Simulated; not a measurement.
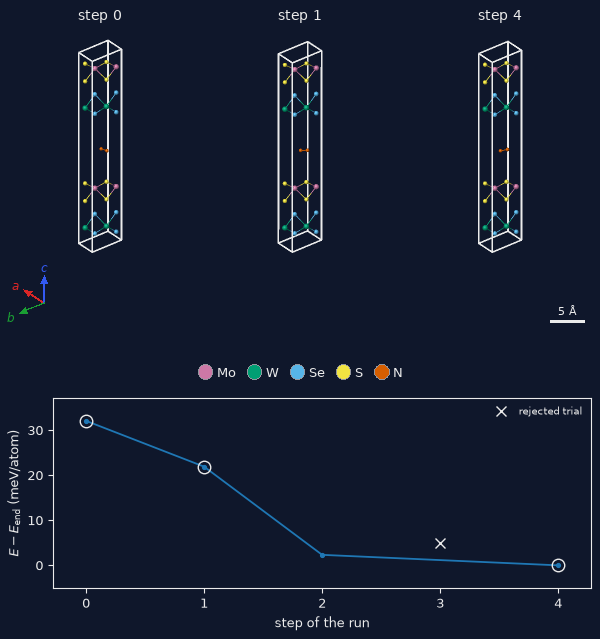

Frames of a relaxation of crystalline Mo2W2Se4S4N (set up in P1) (coarse preliminary run), marked on the history of the run. A ball-and-stick model of the cell of the calculation, reduced to other axes (origin shifted), seen from a free direction. Lengths and directions refer to the drawn axes.

Case: one N2 put into the largest void of 2 host cells, relaxed.

The calculation used DFT PBE+D3(BJ), scalar-relativistic, plane waves, PAW. Settings: plane-wave cutoff 420 eV; k-point mesh 8 × 8 × 1; occupations gaussian; smearing width 0.1 eV; no spin polarisation; cell and atoms relaxed; force threshold 0.05 eV/Å; at most 60 steps.

### Describe the path.

The run was cut off at its time limit before the relaxation converged, so the last structure is only a point on the way. After 3 accepted moves (4 points after the start) the energy has fallen by 32.1 meV per atom. The largest force component goes from 2.7 to 0.45 eV/Å. Pressure: 0.54 GPa at the start and −0.08 GPa at the end. The line search rejected the trial step at point 3 of the run. The atom that moves furthest relative to the cell is an N atom (0.33 Å in a general direction near [1 −1 0]). By element the largest moves are N 0.33 Å, Se 0.05 Å, S 0.04 Å, W 0.04 Å, Mo 0.03 Å. Cell: a 3.215 → 3.226 Å (+0.3 %), b 5.568 → 5.563 Å (−0.1 %), c 33.379 → 33.198 Å (−0.5 %). Volume −0.3 %. Among the contacts that change: W–W 3.215 → 3.226 Å, N–N 1.110 → 1.104 Å. The space group stays P1 (No. 1). Cost: 7.8 min on 4 threads of Intel(R) Xeon(R) 6975P-C (Granite Rapids), on a shared host, peak memory 4.2 GiB. From step 0 to 1: an N atom moves most (0.20 Å), volume +2.1 %, energy −10.2 meV per atom. From step 1 to 4: N atoms move most (0.14 Å), volume −2.4 %, energy −21.9 meV per atom.
